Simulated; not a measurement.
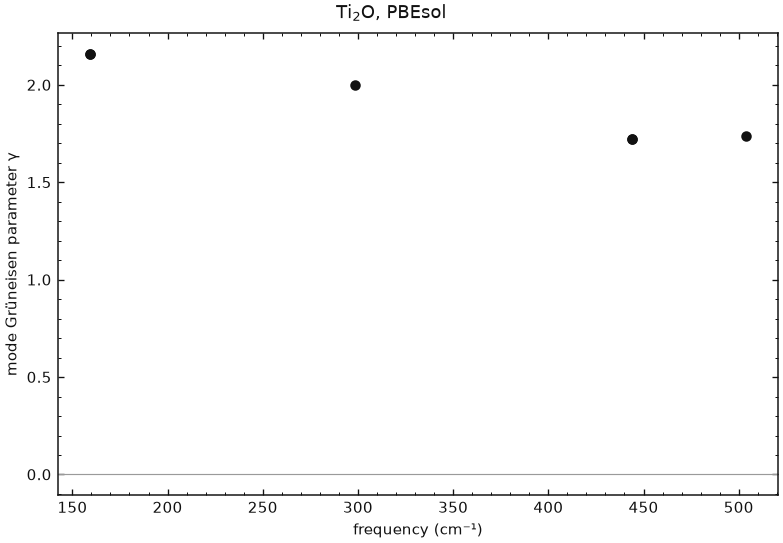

Plotted: mode Grüneisen parameters against frequency for Ti₂O, space group P-3m1 (No. 164).

Structure:
```yaml
crystal:
  lattice:
    - [2.95332, 0.00000, 0.00000]
    - [-1.47666, 2.55765, 0.00000]
    - [0.00000, 0.00000, 4.72922]
  atoms:
    - { symbol: Ti, position: [0.66667, 0.33333, 0.26209] }
    - { symbol: Ti, position: [0.33333, 0.66667, 0.73791] }
    - { symbol: O, position: [0.00000, 0.00000, 0.00000] }
```

How it was computed, with an electronic-structure code: mode Grüneisen parameters, minus d ln(frequency) over d ln(volume), from cells at 0.98 and 1.02 times the rest volume with shape and atoms relaxed, modes matched by rank; plane waves with PAW datasets, Γ-centred k mesh. Level: PBEsol, no spin polarisation.

```
       setting            value
   wave cutoff           420 eV
        k mesh         18×18×10
   occupations      Fermi–Dirac
smearing width          0.15 eV
 phonon method  linear response
        q mesh            1×1×1
```

What range do the mode Grüneisen parameters cover, and does any mode soften under pressure?

Answer. They run from 1.72 to 2.16; none is negative, so every mode shown stiffens under compression.

Keep in mind: bands taken in; metal sensitive to the k mesh; no spin polarisation, a magnetic state may lie lower.

Wall time of the runs: PBEsol cell relaxation (3 atoms), 27 s on 2 threads; PBEsol fixed-volume relaxation (2 runs, 3 atoms), 68 s to 1.7 min each on one thread; PBEsol phonon run (3 runs), 5.5 to 9.8 min each on one thread. They ran on various AMD EPYC, Arm Neoverse and Intel Xeon processors. Each time covers all that its run computed. The hosts were shared, and the program was a development build.
